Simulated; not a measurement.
Read the following structure.

```
CELL_PARAMETERS angstrom
4.50917 0.00000 0.00000
-2.25458 3.90505 0.00000
0.00000 0.00000 9.12870
ATOMIC_POSITIONS crystal
In 0.00000 0.00000 0.00000
Sb 0.66667 0.33333 0.83333
In 0.66667 0.33333 0.33333
Sb 0.33333 0.66667 0.16667
In 0.33333 0.66667 0.66667
Sb 0.00000 0.00000 0.50000
```

### Before looking at a picture, describe the arrangement of atoms.

Chemical formula InSb. Its lattice is rhombohedral (trigonal R), its space group R-3m (No. 166). Atoms per cell: 6 (3 In, 3 Sb). Each In atom has six Sb in a distorted octahedral arrangement at 3.02 Å around it. Each Sb has six In in a distorted octahedral arrangement at 3.02 Å. The bonds build a three-dimensional framework.

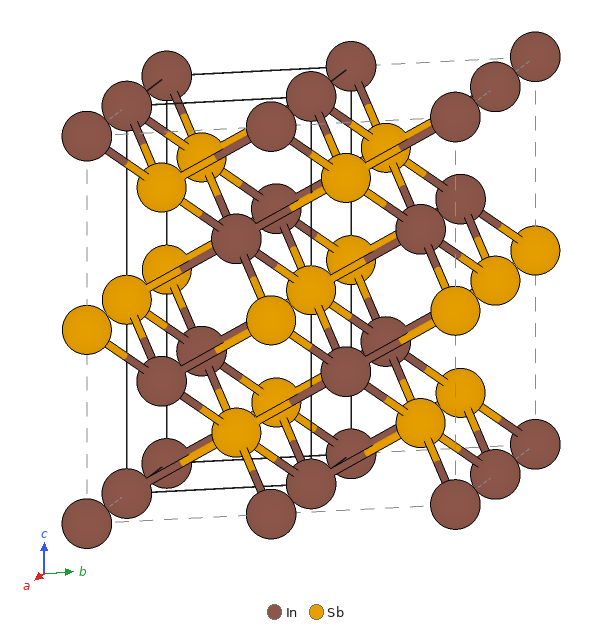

The crystal in a ball-and-stick representation, seen slightly off an axis. Shown are 2×2×1 repeats of the conventional unit cell, one of them outlined in solid lines. Colours: indium brown, antimony orange.

Its origin is a structure listed in the Materials Project. The cell was then strained or its atoms displaced on purpose. A calculation with the program used it as input.

The PBEsol single point behind this (2 atoms in its input) took 7.2 s of wall time on one thread (processor not recorded). The command was `dft run input.yaml --threads 1 --pin off --max-ram 1331MiB --backend cpu --events-out ev --progress --plain --runs-dir out`. The program was a development build.
